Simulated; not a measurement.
Single-point calculation, with input and output: TaSe2

The run: single-point calculation of TaSe2 (slab, 9 atoms in the cell). Method and program: DFT PBE+D3(BJ), scalar-relativistic, plane waves, PAW, no spin polarisation.

The structure derives from a Materials Project entry. Figures and captions count atoms from 1; the log counts them from 0 in places.

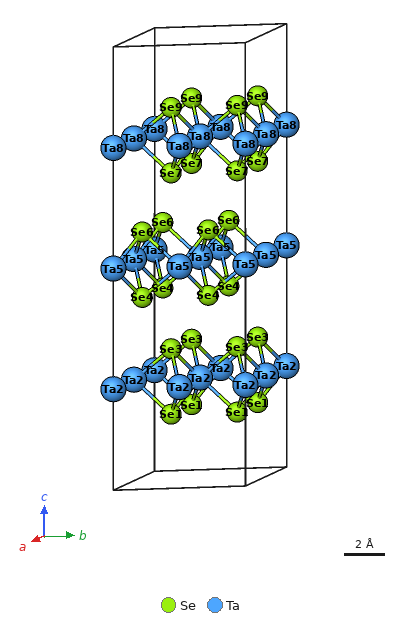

*The input geometry (ball-and-stick view of the 2 × 2 repeat of the cell, with the vacuum cut short, seen slightly off an axis; atoms are numbered from 1 in the order of the input).*

Near neighbours in the crystal (not all of them lie inside the picture): Se has 3 Ta at 2.59 Å; Ta has 6 Se at 2.59 Å.

### Input file
```yaml
crystal:
  lattice:
    - [3.4252720527, 0.0, 0.0]
    - [-1.7126360263, 2.9663726125, 0.0]
    - [0.0, 0.0, 30.7232402312]
  atoms:
    - { symbol: Se, position: [0.3333333333, 0.6666666667, 0.2441148767] }
    - { symbol: Ta, position: [0.0, 0.0, 0.2987389153] }
    - { symbol: Se, position: [0.3333333333, 0.6666666667, 0.3533629539] }
    - { symbol: Se, position: [0.6666666667, 0.3333333333, 0.4453759614] }
    - { symbol: Ta, position: [0.0, 0.0, 0.5] }
    - { symbol: Se, position: [0.6666666667, 0.3333333333, 0.5546240386] }
    - { symbol: Se, position: [0.3333333333, 0.6666666667, 0.6466370461] }
    - { symbol: Ta, position: [0.0, 0.0, 0.7012610847] }
    - { symbol: Se, position: [0.3333333333, 0.6666666667, 0.7558851233] }
basis:
  ecutwfc: 420
kpoints:
  mp_grid: { grid: [12, 12, 1] }
hamiltonian:
  xc: pbe
  dispersion: d3bj
scf:
  occupations: { method: gaussian, width: 0.1 }
output:
  forces: true
  stress: true
  eigenvalues: true
  write_density: true
  write_potential: true
  elf: true
  volumetric_format: npy
efield:
  axis: 3
  dipole_correction: true
```

Launch command:
```bash
dft run input.yaml --threads 2 --pin off --max-ram 5120MiB --backend cpu --events-out ev --progress --plain --runs-dir out
```

### Log
```
Engine: dft, x86_64-unknown-linux-gnu
Pseudopotentials: kind: paw
Pseudopotential: Se, paw, valence charge 16, recommended cutoff 420 eV (normal), Se.paw
Pseudopotential: Ta, paw, valence charge 13, recommended cutoff 420 eV (normal), Ta.paw
Functional definition: PBE
  parameter kappa = 0.804
  parameter beta = 0.06672455060314922
  exchange = pbe_x(kappa = kappa, mu = beta*pi^2/3)
  correlation = pbe_c(beta = beta)
Crystal: 9 atoms, lattice volume = 312.168 Å³
Basis set: ecut = 420 eV, 6091 PW (Γ), exchange–correlation on 48×48×432 points (8 copies of the dense FFT grid, shifted against one another)
Bands: 81, of which v1, the nominal top of the filled ones, is band 68 counted from 1 (67 counted from 0)
Symmetry: 6 space group operations
k-points: 19 of 144 (time reversal used)
Non-local potential: Se, projectors of the file, l = 0: 2, l = 1: 2, l = 2: 3, l = 3: 1
Non-local potential: Ta, projectors of the file, l = 0: 3, l = 1: 2, l = 2: 2, l = 3: 1
PAW form: soft (Blöchl's): semilocal exchange-correlation on the pseudo side does not see the compensation charge
PAW one-centre angular grid: Se, 590 points (default); XC on 64 Gauss nodes
PAW one-centre angular grid: Ta, 590 points (default); XC on 64 Gauss nodes
Initial density: superposition of atomic densities (neutral atoms: chi_scale 0, normalization atom), corrected by the library's trained network
Initial wavefunctions: pseudopotential atomic-orbital guess
Functional: x = pbe(κ = 0.804, μ = 0.2195149727645171), c = pbe(β = 0.06672455060314922)
SCF iter   1: F=—  HF=-62622.155611 eV  |F-HF|=—  |Δ(HF+E_count)|=         —  Δρ=3.49e-3  dr2=4.06e-1  ethr=1.77e-3  p=0.000 e·Å  D=2.51e-13 V/Å  ΔV_dip=-0.00 eV  dr2_dipole=1.25e-7  V_vac-E_F(+/−)=4.87/4.87 eV  ⟨swp⟩=7.1  Hψ=5803  notcnv=0  defer=14
efield: sawtooth ramp at fractional position 0.9500 (placed from the atoms, in the widest stretch of the axis that holds none; the zero of the levels goes with the place), width 0.1000; the density the first Hamiltonian is built on has a dipole p = 0.000 e·Å; the dipole correction subtracts the counter field D = 2.51e-13 V/Å, which shifts the + side's vacuum level by -0.00 eV against the − side's; the planar-averaged density in the ramp window peaks in size at 2.6e-5 e/Å³
preconditioner: auto → LDOS  [metal: Δε(μ)=0.026 eV  Ē_g=8.424 eV  σ=0.100 eV  W_gap=0.14  n_scr=88 (ndim 8)  ℏωp=15.0 eV  f_vac=0.393  D(μ)=7.59/eV (n_scr^D=20)  β→1.0]
SCF iter   2: F=—  HF=-62622.157370 eV  |F-HF|=—  |Δ(HF+E_count)|=   1.76e-3  Δρ=1.56e-3  dr2=2.00e-2  ethr=3.00e-4  p=0.000 e·Å  D=2.17e-5 V/Å  ΔV_dip=-0.00 eV  dr2_dipole=2.23e-6  V_vac-E_F(+/−)=5.52/5.52 eV  ⟨swp⟩=2.0  Hψ=2332  notcnv=0  defer=83
SCF iter   3: F=—  HF=-62622.154967 eV  |F-HF|=—  |Δ(HF+E_count)|=   2.40e-3  Δρ=7.22e-4  dr2=5.91e-3  ethr=1.48e-5  p=-0.000 e·Å  D=-4.45e-6 V/Å  ΔV_dip=0.00 eV  dr2_dipole=6.24e-8  V_vac-E_F(+/−)=5.35/5.35 eV  ⟨swp⟩=2.4  Hψ=2291  notcnv=0  defer=83
SCF iter   4: F=—  HF=-62622.154218 eV  |F-HF|=—  |Δ(HF+E_count)|=   7.49e-4  Δρ=2.20e-4  dr2=4.64e-4  ethr=4.38e-6  p=-0.000 e·Å  D=-1.06e-6 V/Å  ΔV_dip=0.00 eV  dr2_dipole=2.61e-10  V_vac-E_F(+/−)=5.39/5.39 eV  ⟨swp⟩=2.0  Hψ=1813  notcnv=0  defer=83
SCF iter   5: F=—  HF=-62622.154213 eV  |F-HF|=—  |Δ(HF+E_count)|=   4.82e-6  Δρ=9.04e-5  dr2=6.15e-5  ethr=3.44e-7  p=-0.000 e·Å  D=-7.59e-7 V/Å  ΔV_dip=0.00 eV  dr2_dipole=5.96e-9  V_vac-E_F(+/−)=5.40/5.40 eV  ⟨swp⟩=2.0  Hψ=1808  notcnv=0  defer=83
SCF iter   6: F=—  HF=-62622.154182 eV  |F-HF|=—  |Δ(HF+E_count)|=   3.12e-5  Δρ=2.29e-5  dr2=4.99e-6  ethr=4.56e-8  p=0.000 e·Å  D=2.64e-7 V/Å  ΔV_dip=-0.00 eV  dr2_dipole=7.42e-10  V_vac-E_F(+/−)=5.40/5.40 eV  ⟨swp⟩=2.0  Hψ=2052  notcnv=0  defer=73
SCF iter   7: F=—  HF=-62622.154181 eV  |F-HF|=—  |Δ(HF+E_count)|=   1.46e-7  Δρ=5.45e-6  dr2=1.01e-7  ethr=3.69e-9  p=-0.000 e·Å  D=-6.19e-9 V/Å  ΔV_dip=0.00 eV  dr2_dipole=2.43e-11  V_vac-E_F(+/−)=5.40/5.40 eV  ⟨swp⟩=3.0  Hψ=2804  notcnv=0  defer=73
SCF iter   8: F=-62622.154182 eV  HF=-62622.154182 eV  |F-HF|=3.41e-8  |Δ(HF+E_count)|=   1.49e-7  Δρ=2.03e-6  dr2=2.45e-8  ethr=7.41e-11  p=0.000 e·Å  D=7.24e-9 V/Å  ΔV_dip=-0.00 eV  dr2_dipole=4.27e-13  V_vac-E_F(+/−)=5.40/5.40 eV  ⟨swp⟩=17.1  Hψ=11760  notcnv=0
SCF 1 converged in 8 iterations: F = -62622.154182 eV  dr2 = 2.45e-8
  greatest PAW one-centre occupation: 1.000 electrons in one spin orbital (limit 2), on the Se atom at site 3 (counted from 0), in its partial waves of l = 2
```

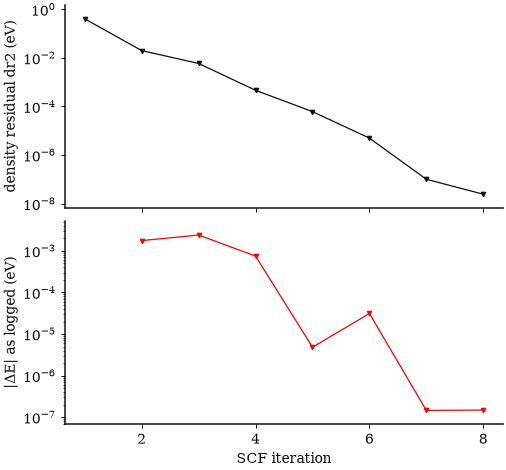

*Convergence of the self-consistent field: density residual dr2 and size of the energy change against the SCF iteration.*

The residual falls at every step.

```
WARN: The output density's exchange-correlation potential varies sharply where the density is thin. Do not read a vacuum level from v_tot or v_xc, or from such a field of the output density. On a cell that repeats whose density bears no net charge and no dipole along the vacuum's axis use v_es (v_loc + v_h of the components); under efield.dipole_correction with no amplitude use v_es + v_field, which holds any external_charges[].barrier, or the levels of the report's work_function block, which leave it out; under a non-zero efield.amplitude the vacuum is tilted and has no level; on a cell that repeats and bears such a dipole with no correction it is tilted too, and efield.dipole_correction with no amplitude gives each side of its ramp a level where efield: is served; in a cell that repeats whose density bears a net charge (total_charge, or a fill off its count) it is curved and has none; of a slab under crystal.periodic whose density bears no net charge use v_es, which has a level on each side, short of where the two are joined; of another it falls or rises all the way out and has none; of a slab beside external_charges read slab_vacuum_level instead, which it has where they leave it neutral. The grid or the basis barely resolves most such structure, and the values can differ between equally converged runs; as a rule a tighter scf.convergence.dr2_threshold does not remove it. Where the density itself ripples (under the LDA too) a higher basis.ecutwfc lessens it. The files hold the spikes' plane waves up to the density's cutoff. Files: v_tot_of_output_density and the like, and their columns of v_z.tsv (output.write_potential); v_xc_of_output_density and the like, and their columns of v_comp_z.tsv (output.write_potential_components). Measured: with its Gaussian average of σ = 0.25 Å subtracted twice, the exchange-correlation potential is over 0.1 eV at 1 of the grid points where the equally averaged density (valence and model cores) is under 1e-3 e/Å³, and 0.199 eV at the most among them, at an averaged density of 6.2e-9 e/Å³. The input density's (outcome.potential() and, of a run that writes arrays, v_tot and v_xc) is over 0.1 eV, so measured, at 96 points of its own thin density, 0.144 eV at the most. See output.write_potential in the manual, Limitations
SCF converged after 8 iterations
Free energy (F): -62622.154182 eV
Harris-Foulkes:  -62622.154182 eV  (|F-HF|=3.41e-8)
Internal energy: -62622.115288 eV  (E = F + TS)
E sigma→0 (E₀):  -62622.134735 eV
Entropy (-TS):   -0.038894 eV (-4.322 meV/atom)
Fermi energy:    5.090635 eV
Dipole field:    D = 0.000001 V/Å  (p = 0.000001 e·Å, saw-weighted, corrected)
Work function:   Φ+ = 5.4010 eV   Φ− = 5.4010 eV
Levels:          The Fermi level and band energies are counted from a zero that moves with the ramp; work functions are not
--- Per-component energies (eV) ---
  E_band       = -3437.498221
  E_kinetic    = 1814.402789
  E_local      = -153645.989347  (includes V_loc(G=0)·N_el)
  E_nonlocal   = -3531.711909
  E_hartree    = 76078.313244
  E_xc         = -1284.259767
  E_vxc        = -1206.102463  (∫ρ·V_xc dr)
  E_paw        = -36657.199358  (= ΣΔE_a)
  E_vpaw       = 975.288171  (= ΣTr[D̂ρ^β])
  E_aug_tail   = -0.002990  (compensation charges beyond the density's cutoff)
  E_efield     = 0.000000  (sawtooth field / dipole correction)
  E_vefield    = 0.000000  (∫n·V_field dr)
  E_ewald      = 54608.058242
  E_disp       = -3.726193  (pairwise vdW)
  E_smearing   = -0.038894  (= −TS)
  E_closure    = 0.000000  (closes the sum)
  Σ components = -62622.154182   (vs F -62622.154182, Δ=0.00e0)
--- Forces (eV/Å), atoms counted from 1 ---
  atom   1  Se    -0.00000000    -0.00000000    -0.18783929
  atom   2  Ta     0.00000000     0.00000000     0.24104560
  atom   3  Se     0.00000000    -0.00000000    -0.06923303
  atom   4  Se    -0.00000000     0.00000000     0.00537091
  atom   5  Ta     0.00000000     0.00000000     0.00000014
  atom   6  Se    -0.00000000     0.00000000    -0.00537110
  atom   7  Se     0.00000000    -0.00000000     0.06923285
  atom   8  Ta    -0.00000000    -0.00000000    -0.24104525
  atom   9  Se     0.00000000     0.00000000     0.18783869
  max |Σ_I F_I| component: 4.81e-7 eV/Å
--- Stress (GPa, compression-positive) ---
        0.189367       0.000000       0.000000
        0.000000       0.189367       0.000000
        0.000000       0.000000       0.281330
  P = ⅓ Tr σ = 0.2200 GPa (2.200 kbar)
--- Band table (eV; the first three rows and the last of 19) ---
  k-point 0: bands = ["-62.9366", "-62.9279", "-62.9279", "-42.1779", "-42.1779", "-42.1775", "-42.1775", "-42.1717", "-42.1717", "-42.1717", "-42.1717", "-42.1653", "-42.1653", "-42.1646", "-42.1646", "-42.1600", "-42.1600", "-42.1600", "-42.1600", "-42.1599", "-42.1579", "-42.1545", "-42.1545", "-42.0372", "-42.0372", "-42.0372", "-42.0372", "-42.0113", "-42.0113", "-42.0113", "-42.0113", "-41.9998", "-41.9998", "-29.4502", "-29.4372", "-29.4372", "-29.3687", "-29.3687", "-29.3584", "-29.3584", "-29.3584", "-29.3584", "-9.3066", "-9.1192", "-8.9524", "-8.1440", "-7.8538", "-7.6666", "-1.1236", "-0.5794", "0.0132", "2.5102", "3.1187", "3.1187", "3.1737", "3.1737", "3.1879", "3.1879", "3.4575", "4.1878", "4.1878", "4.2521", "4.2521", "4.2608", "4.2608", "4.5106", "5.4806", "6.0820", "6.3674", "8.1361", "8.1361", "8.1988", "8.1988", "8.4184", "8.4184", "8.4323", "8.4323", "8.4857", "8.4857", "8.4970", "8.4970"]
  k-point 1: bands = ["-62.9360", "-62.9272", "-62.9272", "-42.1778", "-42.1777", "-42.1775", "-42.1773", "-42.1717", "-42.1717", "-42.1715", "-42.1715", "-42.1653", "-42.1653", "-42.1647", "-42.1646", "-42.1601", "-42.1600", "-42.1600", "-42.1600", "-42.1598", "-42.1578", "-42.1544", "-42.1544", "-42.0372", "-42.0372", "-42.0370", "-42.0370", "-42.0114", "-42.0114", "-42.0114", "-42.0114", "-41.9997", "-41.9997", "-29.4470", "-29.4340", "-29.4340", "-29.3840", "-29.3737", "-29.3737", "-29.3722", "-29.3619", "-29.3619", "-9.2163", "-9.0306", "-8.8636", "-8.0961", "-7.8129", "-7.6326", "-1.0041", "-0.4659", "0.1261", "2.4081", "2.7698", "2.8396", "2.8546", "3.1915", "3.2518", "3.2688", "3.2717", "3.8013", "4.0067", "4.0842", "4.1051", "4.1220", "4.2184", "4.6384", "5.4529", "5.9192", "6.1317", "8.0560", "8.1154", "8.1439", "8.1984", "8.2029", "8.2292", "8.3309", "8.3665", "8.4056", "8.4687", "8.5832", "8.6506"]
  k-point 2: bands = ["-62.9343", "-62.9256", "-62.9256", "-42.1777", "-42.1776", "-42.1773", "-42.1769", "-42.1717", "-42.1717", "-42.1711", "-42.1711", "-42.1654", "-42.1653", "-42.1649", "-42.1646", "-42.1602", "-42.1602", "-42.1600", "-42.1600", "-42.1595", "-42.1575", "-42.1542", "-42.1542", "-42.0372", "-42.0372", "-42.0365", "-42.0365", "-42.0115", "-42.0115", "-42.0114", "-42.0114", "-41.9994", "-41.9994", "-29.4383", "-29.4255", "-29.4253", "-29.4253", "-29.4151", "-29.4151", "-29.3817", "-29.3714", "-29.3714", "-8.9580", "-8.7781", "-8.6116", "-7.9589", "-7.6970", "-7.5369", "-0.6706", "-0.1534", "0.4330", "1.9621", "2.0020", "2.0954", "2.1782", "2.7835", "3.1103", "3.3753", "3.4391", "3.5000", "3.6220", "3.7025", "3.7106", "3.7287", "4.0310", "4.5807", "5.2702", "5.5125", "5.6035", "7.5710", "7.7998", "7.9473", "8.0419", "8.0962", "8.1127", "8.2557", "8.5597", "8.5754", "8.8225", "9.0025", "9.1111"]
  k-point 18: bands = ["-62.9264", "-62.9176", "-62.9176", "-42.1770", "-42.1763", "-42.1760", "-42.1759", "-42.1706", "-42.1706", "-42.1702", "-42.1702", "-42.1661", "-42.1653", "-42.1652", "-42.1652", "-42.1606", "-42.1606", "-42.1601", "-42.1601", "-42.1584", "-42.1563", "-42.1531", "-42.1531", "-42.0358", "-42.0358", "-42.0355", "-42.0355", "-42.0122", "-42.0122", "-42.0118", "-42.0118", "-41.9983", "-41.9983", "-29.5381", "-29.5274", "-29.5274", "-29.5095", "-29.4990", "-29.4990", "-29.3964", "-29.3836", "-29.3836", "-7.2811", "-7.2323", "-7.2322", "-7.1278", "-7.0163", "-7.0163", "0.1970", "0.2207", "0.2889", "0.3349", "0.3959", "0.5641", "0.9159", "1.0620", "1.1671", "1.7351", "1.8195", "1.8506", "1.9271", "2.2733", "2.5235", "3.1561", "3.2286", "3.2620", "5.7700", "5.7780", "5.7977", "7.3108", "7.3377", "7.3392", "8.5373", "8.5530", "8.8062", "9.2619", "9.5675", "9.6049", "10.3534", "10.4077", "10.4887"]
```

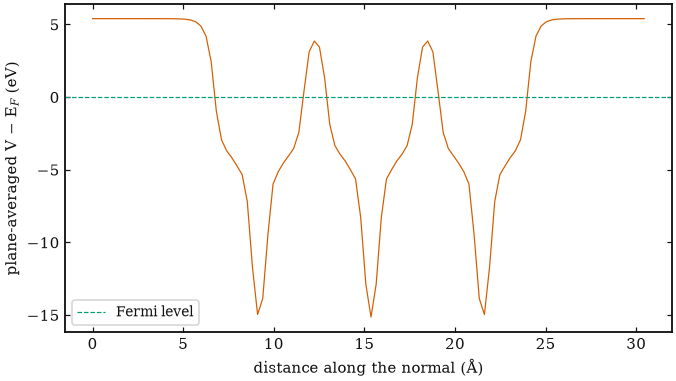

*Plane average of the electrostatic potential energy of an electron across the cell, from the Fermi level.*

The vacuum level lies 5.40 eV above the Fermi level.

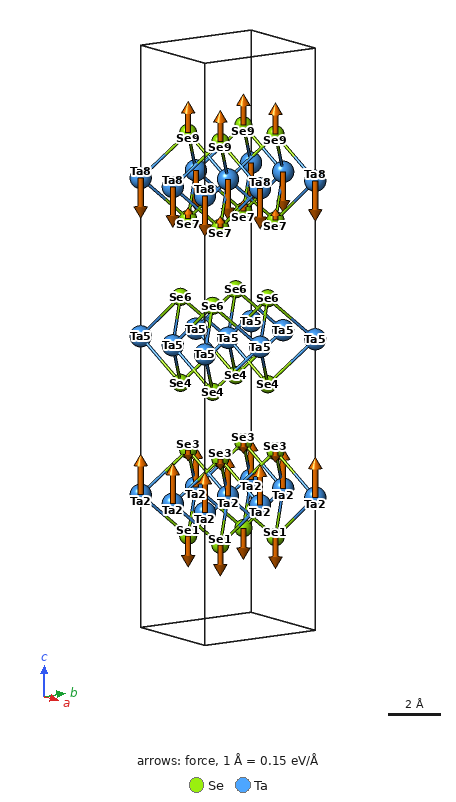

*Forces on the atoms as orange arrows (ball-and-stick view of the 2 × 2 repeat of the cell, with the vacuum cut short, seen slightly off an axis; atoms are numbered from 1 in the order of the input); the smallest are left out.*

The largest act on Ta2, Ta8 (0.24 eV/Å); Se1, Se9 (0.19 eV/Å). The geometry is not a stationary point of this energy.

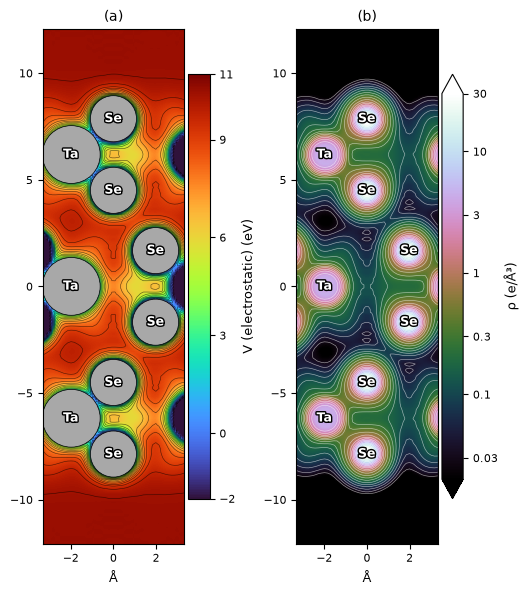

*(a) electrostatic potential (local pseudopotential plus Hartree) felt by an electron; (b) valence pseudo-density on the (110) plane of the calculation cell, a cut from vacuum to vacuum. Grey discs, where drawn, cover atomic cores.*

The section cuts through Se and Ta sites. Ta–Se (2.59 Å): ρ is about 0.49 e/Å³ halfway. The density dies away to nearly zero in the vacuum. In a PAW calculation such maps are meaningful between the atoms, not at the nuclei.

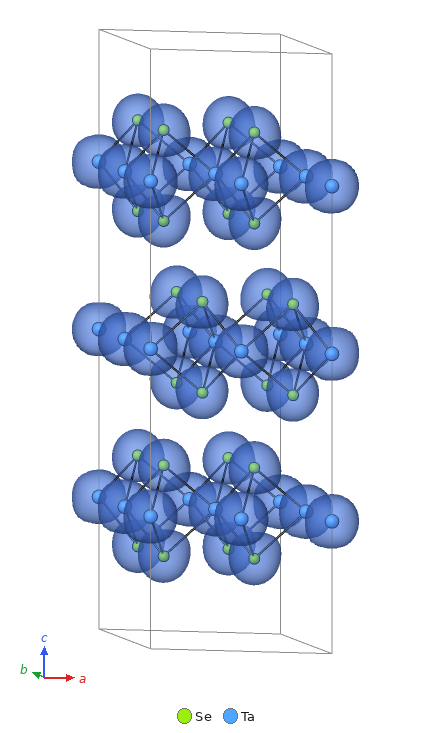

*Isosurface of the valence electron density at 0.6 e/Å³ (blue), seen slightly off an axis. Sticks mark near contacts.*

At this value the density breaks into separate islands; it holds about 75 % of the electrons treated as valence (semicore included). It is pinched off along the Ta–Se (2.59 Å) contacts. On the grid the lowest density along these lines, outside the cores, is 0.48 e/Å³ (Ta–Se, 2.59 Å).

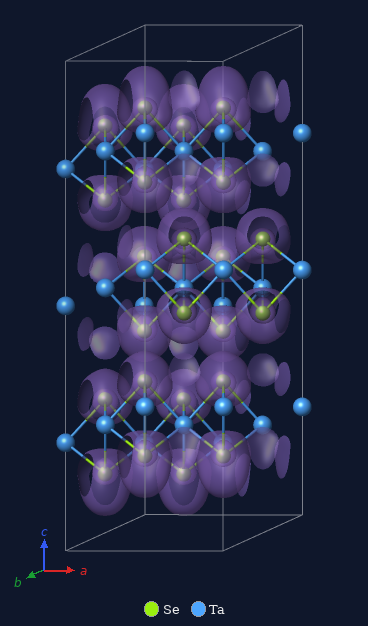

*Isosurface of the ELF at 0.65 (purple), seen at an oblique angle. Only the valence region is drawn (cores and ρ < 0.01 e/Å³ removed). Sticks mark near contacts.*

Counts are for one cell; the picture repeats the cell along the surface. Along the contacts the grid gives the following. Ta–Se (2.59 Å): the ELF is about 0.50 at the midpoint.

### Results in brief

```tsv
quantity	value
outcome	converged
electrons treated	135
free energy	−62622.1542 eV
work function, top face	5.40 eV
work function, bottom face	5.40 eV
Fermi energy	5.091 eV
gap on the k-point mesh	none (metallic)
work function (upper face)	5.40 eV
largest force (length of the vector)	0.241 eV/Å
hardware	2 threads of Intel Xeon @ 2.90GHz (Ice Lake), 64 GiB of memory available, shared host
wall time	26 s (CPU time 51 s)
peak memory	0.82 GiB
```

### Notes

Warnings of the run: the exchange-correlation potential is rough where the density is thin. Spin–orbit coupling is left out, which matters for Ta.
